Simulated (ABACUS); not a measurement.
## Geometry relaxation, with input and output: TaC (part 2 of 2)

Continued. System: TaC (2 atoms in the cell). Method: Kohn-Sham DFT of a periodic cell, PBE, PseudoDojo NC SR 0.4.1 PBE standard, no spin polarisation (ABACUS 3.10.1); cutoff 1360.57 eV, 9×9×9 k-mesh, fermi-dirac of 0.05 eV. The structure derives from an entry of the Crystallography Open Database. The settings are looser than a standard set-up, so the numbers are not reference values.

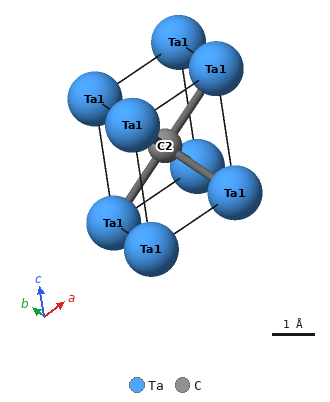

The geometry at step 1 of the log (ball-and-stick view of the cell of the calculation, seen slightly off an axis; atoms are numbered from 1 in the order of the input).

**Standard output**
```
ABACUS v3.10.1

               Atomic-orbital Based Ab-initio Computation at UStc

%%%%%%%%%%%%%%%%%%%%%%%%%%%%%%%%%%%%%%%%%%%%%%%%%%%%%%%%%%%%%%%%%%%%%%%%%%%%%%%%%%%%%%%%%%%%%%%%%%%%%%%%%
 Warning: the number of valence electrons in pseudopotential > 5 for Ta: [Xe] 4f14 5d3 6s2
 Pseudopotentials with additional electrons can yield (more) accurate outcomes, but may be less efficient.
 If you're confident that your chosen pseudopotential is appropriate, you can safely ignore this warning.
%%%%%%%%%%%%%%%%%%%%%%%%%%%%%%%%%%%%%%%%%%%%%%%%%%%%%%%%%%%%%%%%%%%%%%%%%%%%%%%%%%%%%%%%%%%%%%%%%%%%%%%%%

 UNIFORM GRID DIM        : 40 * 40 * 40
 UNIFORM GRID DIM(BIG)   : 8 * 8 * 8
 ---------------------------------------------------------
 Self-consistent calculations for electrons
 ---------------------------------------------------------
 SPIN    KPOINTS         PROCESSORS  THREADS     NBASE
 1       35              4           4           14
 ---------------------------------------------------------
 Use Systematically Improvable Atomic bases
 ---------------------------------------------------------
 ELEMENT ORBITALS        NBASE       NATOM       XC
 Ta      2s1p1d-7au      10          1
 C       1s1p-6au        4           1
 ---------------------------------------------------------
 Initial plane wave basis and FFT box
 ---------------------------------------------------------
 -------------------------------------------
 SELF-CONSISTENT :
 -------------------------------------------
 START CHARGE      : atomic
 ITER       ETOT/eV          EDIFF/eV         DRHO     TIME/s
 GE1     -1.93184611e+03   0.00000000e+00   1.4570e-01   0.08
 GE2     -1.93388360e+03  -2.03749338e+00   1.2047e-01   0.08
 GE3     -1.93525623e+03  -1.37262867e+00   1.1799e-02   0.08
 GE4     -1.93526378e+03  -7.54891470e-03   3.3845e-03   0.08
 GE5     -1.93526498e+03  -1.20457345e-03   5.2125e-04   0.08
 GE6     -1.93526500e+03  -1.91572985e-05   2.4360e-05   0.08
 GE7     -1.93526500e+03  -2.87490030e-08   2.8826e-06   0.08
 GE8     -1.93526500e+03   4.06418752e-10   5.0780e-08   0.07
----------------------------------------------------------------
 TOTAL-STRESS (KBAR)
----------------------------------------------------------------
         0.6419164526        -0.0000000000        -0.0000000000
         0.0000000000         0.6419164526         0.0000000000
        -0.0000000000        -0.0000000000         0.6419164526
----------------------------------------------------------------
 TOTAL-PRESSURE: 0.641916 KBAR
```

**Trajectory as extended XYZ (Å, eV, eV/Å), 3 frames, from step=0 to step=2**
```
2
Lattice="0.0000 2.2230 2.2230 2.2230 0.0000 2.2230 2.2230 2.2230 0.0000" Properties=species:S:1:pos:R:3:forces:R:3 step=0 energy=-1935.25680 pressure_GPa=6.76
Ta    0.0000    0.0000    0.0000    0.0000   0.0000   0.0000
C     2.2230    2.2230    2.2230    0.0000   0.0000   0.0000
2
Lattice="0.0000 2.2304 2.2304 2.2304 0.0000 2.2304 2.2304 2.2304 0.0000" Properties=species:S:1:pos:R:3:forces:R:3 step=1 energy=-1935.26342 pressure_GPa=2.93
Ta    0.0000    0.0000    0.0000    0.0000   0.0000   0.0000
C     2.2304    2.2304    2.2304    0.0000   0.0000   0.0000
2
Lattice="0.0000 2.2361 2.2361 2.2361 0.0000 2.2361 2.2361 2.2361 0.0000" Properties=species:S:1:pos:R:3:forces:R:3 step=2 energy=-1935.26500 pressure_GPa=0.06
Ta    0.0000    0.0000    0.0000    0.0000   0.0000   0.0000
C     2.2361    2.2361    2.2361    0.0000   0.0000   0.0000
```

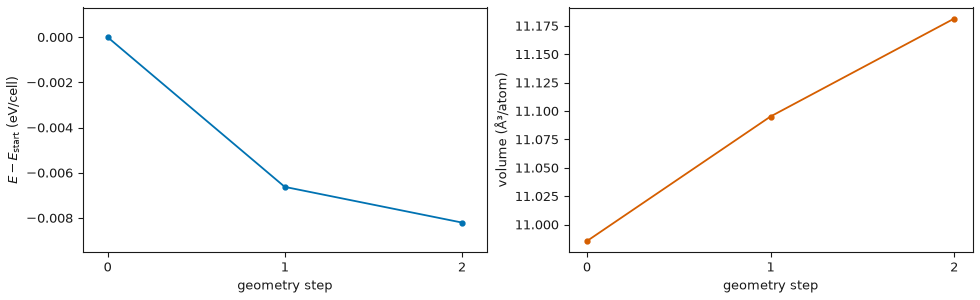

Progress of the relaxation, step by step (steps are counted from 0).

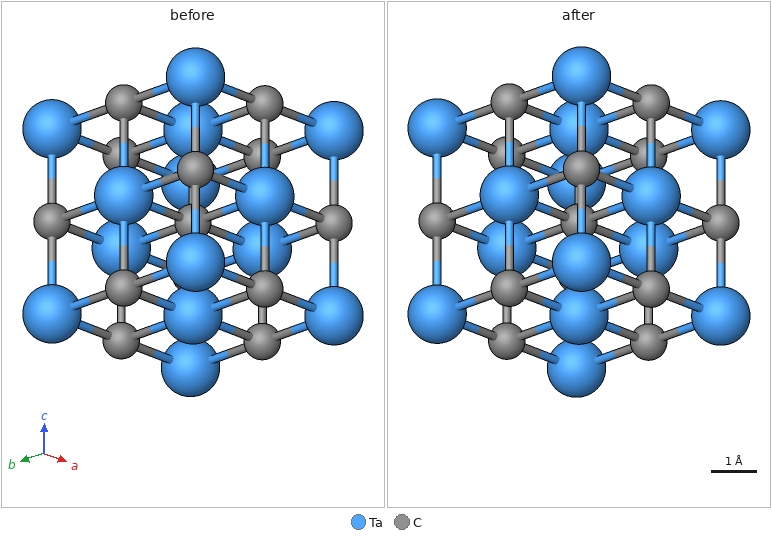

Before (left) and after (right) the relaxation, at one scale (ball-and-stick view of the cell 4 times as large as that of the calculation, set on its symmetry axes, seen at an oblique angle). After 2 geometry steps the energy has fallen by 8.2 meV per cell of the calculation. All forces vanish by symmetry, so only the cell relaxes. Pressure: 6.76 GPa at the start and 0.06 GPa at the end. The atoms keep their places relative to the cell (all moves are under 0.005 Å). The drawn cell changes as follows: a = b = c 4.446 → 4.472 Å (+0.6 %); the volume changes by +1.8 %. Distances before and after: Ta1–C2 2.223 → 2.236 Å. The space group stays Fm-3m (No. 225). (Atoms are counted from 1 in the order of the input.)

This output came from the following input.

**Input**
```python
"""Relaxation by an ASE optimiser with ABACUS as a small file-based calculator."""
import re
import subprocess
import spglib
from ase import Atoms
import numpy as np
from ase.calculators.calculator import Calculator, all_changes
from ase.filters import FrechetCellFilter
from ase.io import read
from ase.optimize import LBFGS
from ase.stress import full_3x3_to_voigt_6_stress
from ase.units import Bohr, GPa

atoms = read("TaC.cif")
cell, frac, numbers = spglib.standardize_cell((atoms.cell[:], atoms.get_scaled_positions(), atoms.numbers), to_primitive=True, symprec=1e-4)
atoms = Atoms(numbers=numbers, cell=cell, scaled_positions=frac, pbc=True)  # the primitive cell
atoms = atoms[(-atoms.numbers).argsort(kind="stable")]  # ABACUS lists atoms element by element
pseudo = {'Ta': 'Ta.upf', 'C': 'C.upf'}
orbital = {'Ta': 'Ta_confined-atom_7au_2s1p1d.orb', 'C': 'C_confined-atom_6au_1s1p.orb'}
magmoms = None
kmesh = [9, 9, 9]
params = {
    'suffix': 'TaC',
    'calculation': 'scf',
    'basis_type': 'lcao',
    'pseudo_dir': './',
    'orbital_dir': './',
    'symmetry': 1,
    'dft_functional': 'pbe',
    'ecutwfc': 100,
    'pseudo_rcut': 10,
    'nspin': 1,
    'nbands': 13,
    'ks_solver': 'genelpa',
    'smearing_method': 'fd',
    'smearing_sigma': 0.00367493,
    'scf_thr': 1e-07,
    'scf_nmax': 100,
    'mixing_type': 'broyden',
    'mixing_beta': 0.7,
    'cal_force': 1,
    'cal_stress': 1,
    'out_mul': 1,
}


def write_input(atoms):
    symbols = atoms.get_chemical_symbols()
    elements = list(dict.fromkeys(symbols))
    lines = ["ATOMIC_SPECIES"] + [f"{e} {atoms.get_masses()[symbols.index(e)]:.4f} {pseudo[e]}" for e in elements]
    if orbital:
        lines += ["", "NUMERICAL_ORBITAL"] + [orbital[e] for e in elements]
    lines += ["", "LATTICE_CONSTANT", f"{1 / Bohr:.10f}", "", "LATTICE_VECTORS"]
    lines += [" ".join(f"{x:.10f}" for x in v) for v in atoms.cell]
    lines += ["", "ATOMIC_POSITIONS", "Direct"]
    for e in elements:
        lines += ["", e, "0.0", str(symbols.count(e))]
        for i, p in enumerate(atoms.get_scaled_positions(wrap=False)):
            if symbols[i] == e:
                mag = "" if magmoms is None else " mag " + " ".join(str(x) for x in (magmoms[i] if isinstance(magmoms[i], list) else [magmoms[i]]))
                lines.append(" ".join(f"{x:.10f}" for x in p) + " 1 1 1" + mag)
    open("STRU", "w").write("\n".join(lines) + "\n")
    open("KPT", "w").write("K_POINTS\n0\nGamma\n%d %d %d 0 0 0\n" % tuple(kmesh))
    open("INPUT", "w").write("INPUT_PARAMETERS\n" + "".join(f"{k:<20s}{v}\n" for k, v in params.items()))


class Abacus(Calculator):
    implemented_properties = ["energy", "free_energy", "forces", "stress"]

    def calculate(self, atoms=None, properties=("energy",), system_changes=all_changes):
        super().calculate(atoms, properties, system_changes)
        write_input(self.atoms)
        subprocess.run(['mpirun', '-np', '4', 'abacus'], check=True)
        log = open("OUT.TaC/running_scf.log").read()
        if "charge density convergence is achieved" not in log:
            raise RuntimeError("SCF not converged")
        rows = lambda title, n: np.array([l.split()[-3:] for l in log.split(title)[-1].split("\n")[2:2 + n]], float)
        energy = float(re.findall(r"FINAL_ETOT_IS (\S+)", log)[-1])
        stress = -rows("TOTAL-STRESS", 3) / 10 * GPa  # ABACUS prints kbar, compression positive
        self.results = dict(energy=energy, free_energy=energy, forces=rows("TOTAL-FORCE", len(self.atoms)), stress=full_3x3_to_voigt_6_stress(stress))


atoms.calc = Abacus()
opt = LBFGS(FrechetCellFilter(atoms), logfile="opt.log", trajectory="relax.traj")
print("optimiser converged:", opt.run(fmax=0.03, steps=60))
```

**File TaC.cif**
```
data_TaC
_cell_length_a 4.44600000
_cell_length_b 4.44600000
_cell_length_c 4.44600000
_cell_angle_alpha 90.00000000
_cell_angle_beta 90.00000000
_cell_angle_gamma 90.00000000
_space_group_name_H-M_alt 'Fm-3m'
_space_group_name_Hall '-F 4 2 3'
_space_group_IT_number 225
loop_
_space_group_symop_operation_xyz
'x,y,z'
'-x,-y,-z'
'-y,x,z'
'y,-x,-z'
'-x,-y,z'
'x,y,-z'
'y,-x,z'
'-y,x,-z'
'x,-y,-z'
'-x,y,z'
'-y,-x,-z'
'y,x,z'
'-x,y,-z'
'x,-y,z'
'y,x,-z'
'-y,-x,z'
'z,x,y'
'-z,-x,-y'
'z,-y,x'
'-z,y,-x'
'z,-x,-y'
'-z,x,y'
'z,y,-x'
'-z,-y,x'
'-z,x,-y'
'z,-x,y'
'-z,-y,-x'
'z,y,x'
'-z,-x,y'
'z,x,-y'
'-z,y,x'
'z,-y,-x'
'y,z,x'
'-y,-z,-x'
'x,z,-y'
'-x,-z,y'
'-y,z,-x'
'y,-z,x'
'-x,z,y'
'x,-z,-y'
'-y,-z,x'
'y,z,-x'
'-x,-z,-y'
'x,z,y'
'y,-z,-x'
'-y,z,x'
'x,-z,y'
'-x,z,-y'
'x,y+1/2,z+1/2'
'-x,-y+1/2,-z+1/2'
'-y,x+1/2,z+1/2'
'y,-x+1/2,-z+1/2'
'-x,-y+1/2,z+1/2'
'x,y+1/2,-z+1/2'
'y,-x+1/2,z+1/2'
'-y,x+1/2,-z+1/2'
'x,-y+1/2,-z+1/2'
'-x,y+1/2,z+1/2'
'-y,-x+1/2,-z+1/2'
'y,x+1/2,z+1/2'
'-x,y+1/2,-z+1/2'
'x,-y+1/2,z+1/2'
'y,x+1/2,-z+1/2'
'-y,-x+1/2,z+1/2'
'z,x+1/2,y+1/2'
'-z,-x+1/2,-y+1/2'
'z,-y+1/2,x+1/2'
'-z,y+1/2,-x+1/2'
'z,-x+1/2,-y+1/2'
'-z,x+1/2,y+1/2'
'z,y+1/2,-x+1/2'
'-z,-y+1/2,x+1/2'
'-z,x+1/2,-y+1/2'
'z,-x+1/2,y+1/2'
'-z,-y+1/2,-x+1/2'
'z,y+1/2,x+1/2'
'-z,-x+1/2,y+1/2'
'z,x+1/2,-y+1/2'
'-z,y+1/2,x+1/2'
'z,-y+1/2,-x+1/2'
'y,z+1/2,x+1/2'
'-y,-z+1/2,-x+1/2'
'x,z+1/2,-y+1/2'
'-x,-z+1/2,y+1/2'
'-y,z+1/2,-x+1/2'
'y,-z+1/2,x+1/2'
'-x,z+1/2,y+1/2'
'x,-z+1/2,-y+1/2'
'-y,-z+1/2,x+1/2'
'y,z+1/2,-x+1/2'
'-x,-z+1/2,-y+1/2'
'x,z+1/2,y+1/2'
'y,-z+1/2,-x+1/2'
'-y,z+1/2,x+1/2'
'x,-z+1/2,y+1/2'
'-x,z+1/2,-y+1/2'
'x+1/2,y,z+1/2'
'-x+1/2,-y,-z+1/2'
'-y+1/2,x,z+1/2'
'y+1/2,-x,-z+1/2'
'-x+1/2,-y,z+1/2'
'x+1/2,y,-z+1/2'
'y+1/2,-x,z+1/2'
'-y+1/2,x,-z+1/2'
'x+1/2,-y,-z+1/2'
'-x+1/2,y,z+1/2'
'-y+1/2,-x,-z+1/2'
'y+1/2,x,z+1/2'
'-x+1/2,y,-z+1/2'
'x+1/2,-y,z+1/2'
'y+1/2,x,-z+1/2'
'-y+1/2,-x,z+1/2'
'z+1/2,x,y+1/2'
'-z+1/2,-x,-y+1/2'
'z+1/2,-y,x+1/2'
'-z+1/2,y,-x+1/2'
'z+1/2,-x,-y+1/2'
'-z+1/2,x,y+1/2'
'z+1/2,y,-x+1/2'
'-z+1/2,-y,x+1/2'
'-z+1/2,x,-y+1/2'
'z+1/2,-x,y+1/2'
'-z+1/2,-y,-x+1/2'
'z+1/2,y,x+1/2'
'-z+1/2,-x,y+1/2'
'z+1/2,x,-y+1/2'
'-z+1/2,y,x+1/2'
'z+1/2,-y,-x+1/2'
'y+1/2,z,x+1/2'
'-y+1/2,-z,-x+1/2'
'x+1/2,z,-y+1/2'
'-x+1/2,-z,y+1/2'
'-y+1/2,z,-x+1/2'
'y+1/2,-z,x+1/2'
'-x+1/2,z,y+1/2'
'x+1/2,-z,-y+1/2'
'-y+1/2,-z,x+1/2'
'y+1/2,z,-x+1/2'
'-x+1/2,-z,-y+1/2'
'x+1/2,z,y+1/2'
'y+1/2,-z,-x+1/2'
'-y+1/2,z,x+1/2'
'x+1/2,-z,y+1/2'
'-x+1/2,z,-y+1/2'
'x+1/2,y+1/2,z'
'-x+1/2,-y+1/2,-z'
'-y+1/2,x+1/2,z'
'y+1/2,-x+1/2,-z'
'-x+1/2,-y+1/2,z'
'x+1/2,y+1/2,-z'
'y+1/2,-x+1/2,z'
'-y+1/2,x+1/2,-z'
'x+1/2,-y+1/2,-z'
'-x+1/2,y+1/2,z'
'-y+1/2,-x+1/2,-z'
'y+1/2,x+1/2,z'
'-x+1/2,y+1/2,-z'
'x+1/2,-y+1/2,z'
'y+1/2,x+1/2,-z'
'-y+1/2,-x+1/2,z'
'z+1/2,x+1/2,y'
'-z+1/2,-x+1/2,-y'
'z+1/2,-y+1/2,x'
'-z+1/2,y+1/2,-x'
'z+1/2,-x+1/2,-y'
'-z+1/2,x+1/2,y'
'z+1/2,y+1/2,-x'
'-z+1/2,-y+1/2,x'
'-z+1/2,x+1/2,-y'
'z+1/2,-x+1/2,y'
'-z+1/2,-y+1/2,-x'
'z+1/2,y+1/2,x'
'-z+1/2,-x+1/2,y'
'z+1/2,x+1/2,-y'
'-z+1/2,y+1/2,x'
'z+1/2,-y+1/2,-x'
'y+1/2,z+1/2,x'
'-y+1/2,-z+1/2,-x'
'x+1/2,z+1/2,-y'
'-x+1/2,-z+1/2,y'
'-y+1/2,z+1/2,-x'
'y+1/2,-z+1/2,x'
'-x+1/2,z+1/2,y'
'x+1/2,-z+1/2,-y'
'-y+1/2,-z+1/2,x'
'y+1/2,z+1/2,-x'
'-x+1/2,-z+1/2,-y'
'x+1/2,z+1/2,y'
'y+1/2,-z+1/2,-x'
'-y+1/2,z+1/2,x'
'x+1/2,-z+1/2,y'
'-x+1/2,z+1/2,-y'
loop_
_atom_site_label
_atom_site_type_symbol
_atom_site_symmetry_multiplicity
_atom_site_Wyckoff_symbol
_atom_site_fract_x
_atom_site_fract_y
_atom_site_fract_z
_atom_site_occupancy
Ta1 Ta 4 a 0.0000000000 0.0000000000 0.0000000000 1
C1 C 4 b 0.5000000000 0.0000000000 0.0000000000 1
```

**File INPUT**
```
INPUT_PARAMETERS
suffix              TaC
calculation         scf
basis_type          lcao
pseudo_dir          ./
orbital_dir         ./
symmetry            1
dft_functional      pbe
ecutwfc             100
pseudo_rcut         10
nspin               1
nbands              13
ks_solver           genelpa
smearing_method     fd
smearing_sigma      0.00367493
scf_thr             1e-07
scf_nmax            100
mixing_type         broyden
mixing_beta         0.7
cal_force           1
cal_stress          1
out_mul             1
```

**File STRU**
```
ATOMIC_SPECIES
Ta 180.9479 Ta.upf
C 12.0110 C.upf

NUMERICAL_ORBITAL
Ta_confined-atom_7au_2s1p1d.orb
C_confined-atom_6au_1s1p.orb

LATTICE_CONSTANT
1.8897261258

LATTICE_VECTORS
0.0000000000 2.2361366878 2.2361366878
2.2361366878 0.0000000000 2.2361366878
2.2361366878 2.2361366878 0.0000000000

ATOMIC_POSITIONS
Direct

Ta
0.0
1
0.0000000000 0.0000000000 -0.0000000000 1 1 1

C
0.0
1
0.5000000000 0.5000000000 0.5000000000 1 1 1
```

**File KPT**
```
K_POINTS
0
Gamma
9 9 9 0 0 0
```

Run as:
```bash
OMP_NUM_THREADS=1 python run_abacus.py > log
```

**Results in brief**

| quantity | value |
| --- | --- |
| outcome | converged |
| space group (tolerance 0.01 Å) | Fm-3m (225) |
| electrons treated | 17 |
| free energy | −1935.2650 eV |
| Fermi energy | 20.174 eV |
| gap on the k-point mesh | none (metallic) |
| pressure | 0.06 GPa |
| final volume | 22.36 Å³ |
| largest force (length of the vector) at the end | under 0.001 eV/Å |
| final cell | a = 3.162 Å, b = 3.162 Å, c = 3.162 Å, α = 60.00°, β = 60.00°, γ = 60.00° |
| hardware | 4 threads of AMD EPYC (Zen 5), 16 GiB of memory available, shared host |
| wall time | 3.4 s (CPU time 12 s) |
| peak memory | 0.36 GiB |

**Notes**

The settings depart from the standard set-up of this series, which can bear on the numbers. Points of doubt noted for this run: home made orbitals. Spin–orbit coupling is left out, which matters for Ta.
